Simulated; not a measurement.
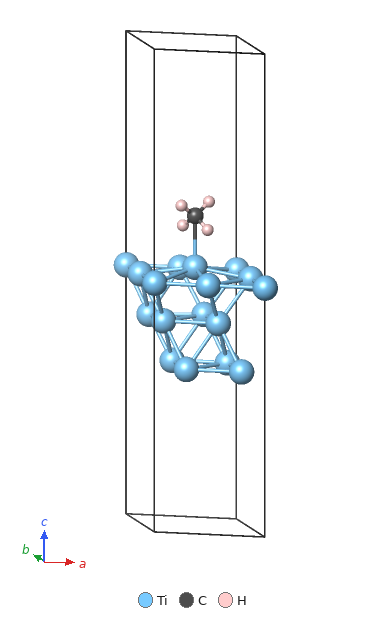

Figure: ball-and-stick view slightly off an axis. The simulation cell is outlined; an atom on or near a face, edge or corner is repeated at each equivalent position. Cell: a = 5.710 Å, b = 5.710 Å, c = 24.398 Å, α = 90.00°, β = 90.00°, γ = 120.00°.

In words:

- Chemical formula Ti12H4C.
- The cell comprises 1 formula unit: 12 Ti, 4 H, 1 C.

Provenance: a structure as deposited in the Crystallography Open Database, from which, or from its relaxed cell, a slab was cut and an adsorbate added. Earlier steps of the study, as a rule a relaxation of our own, may have changed the cell and positions, so they can lie some per cent off the listed ones. The program was used for an electronic-structure calculation on it.

The PBE+D3(BJ) single point behind this (17 atoms in its input) took 8.9 s (wall time) on 4 threads of Intel Xeon 6975P-C (Granite Rapids), with a peak memory of 1.7 GiB. The host was shared, so the time is rough. The program was a development build.
